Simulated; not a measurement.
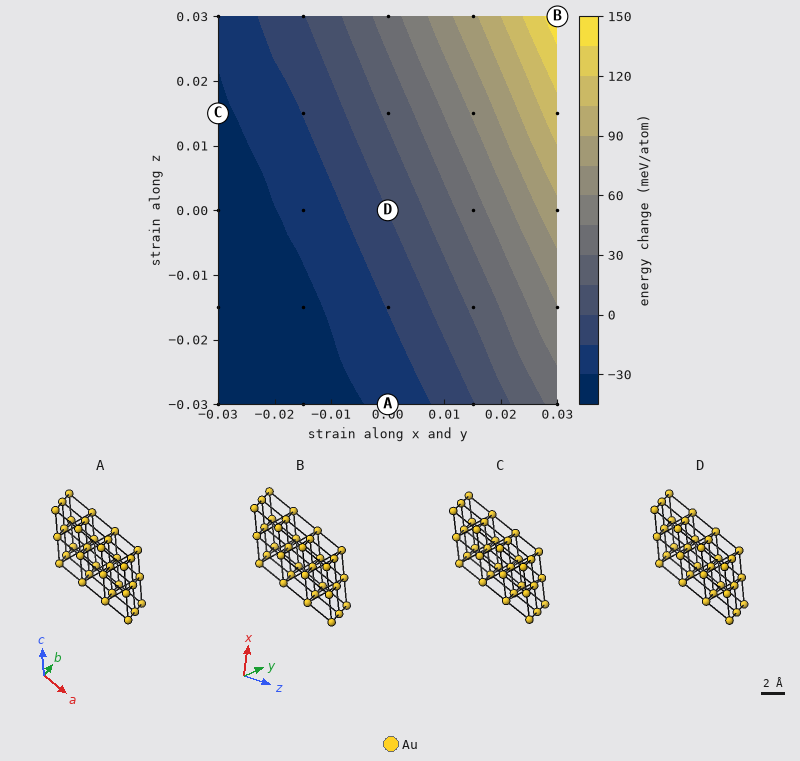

Energy scan for a crystal of Au (Im-3m), in which the cell is strained equally along x and y and separately along z, with the atoms kept at their fractional coordinates. x, y and z are the Cartesian axes of the input. The map is interpolated between the computed points (dots). The lettered frames are marked on it. A ball-and-stick model of the cell of the calculation, repeated 3 × 2 × 2 with one cell outlined, seen slightly off an axis.

All numbers below come from an electronic-structure code, DFT PBEsol, scalar-relativistic, plane waves, PAW. Set-up: plane-wave cutoff 420 eV; k-point mesh 20 × 20 × 20; occupations gaussian; smearing width 0.15 eV; no spin polarisation. Energies (free energies at the smearing named) are counted from the cell as listed in its source, which wasn't relaxed.

What does the map show?

In pairs of (strain along x and y; strain along z): the lowest computed points lie at (−0.030, 0.000), (−0.015, −0.030) (−36.6 meV/atom), the highest at (0.030, 0.030) (143.8 meV/atom). It lies on the edge of the grid, so the true minimum may be outside the range scanned. The pressure runs from −16.9 GPa at (0.030, 0.030) to 4.8 GPa at (−0.030, −0.030). The frames lie at A (0.000, −0.030): −25.9 meV/atom, B (0.030, 0.030): 143.8 meV/atom, C (−0.030, 0.015): −33.5 meV/atom, D (0.000, 0.000): 0.0 meV/atom.

Time and hardware: 25 of the runs behind this (PBEsol single point) needed 6.1 to 20 s of wall time each (median 15 s), on one thread of Intel Xeon at 2.5 GHz (Skylake/Cascade Lake). Launch command: `dft run input.yaml --threads 1 --pin off --max-ram 2560MiB --backend cpu --events-out ev --progress --plain --runs-dir out`. The hosts were shared, so the times are rough. The program was a development build.
